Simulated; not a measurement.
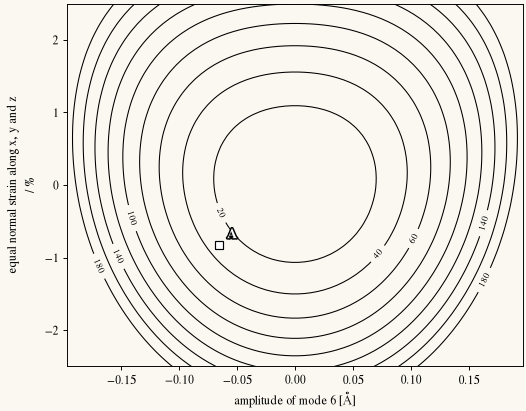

Ti (P6/mmm, No. 191; 3 atoms in the cell). The energy is mapped over a normal mode and a strain (zone-centre modes of the 3-atom cell of this scan) (x along [1 0 0], y along [1 2 0], z along [0 0 1] of the conventional cell). Coordinates scanned: (1) amplitude of mode 6 (171 cm⁻¹), largest displacement in the unstrained cell; (2) equal normal strain along x, y and z. Nothing is relaxed (the pattern is fixed in fractional coordinates). The scan uses a 7 × 7 grid; 28 points were computed and 21 follow by symmetry. Points are written as (first, second). Energies: meV per cell, counted from the lowest grid point. These are results of DFT LDA, scalar-relativistic, plane waves, PAW, not measurements. Settings: cutoff 520 eV, k-mesh 12×12×14 in the order of the run's cell vectors, gaussian smearing 0.15 eV, no spin polarisation.

The picture shows contour lines labelled in meV (none above 180), the point A. Between grid points the surface is interpolated.

> Which way does the force act at A, and how strong is it?

A, at (−0.066 Å, −0.83 %), is not a stationary point. The computed force is 620 meV for each Å towards larger values of the first coordinate and 32 meV for each 1 % towards larger values of the second coordinate.

PAW datasets: the set soft_1.

The run behind this (3 atoms in its input) needed 18 min on 2 threads of Arm Neoverse N1. Command: `dft run input.yaml --threads 2 --pin off --max-ram 4096MiB --backend cpu --events-out ev --progress --plain --runs-dir out`. The host was shared, so the time is rough. The program was a development build.
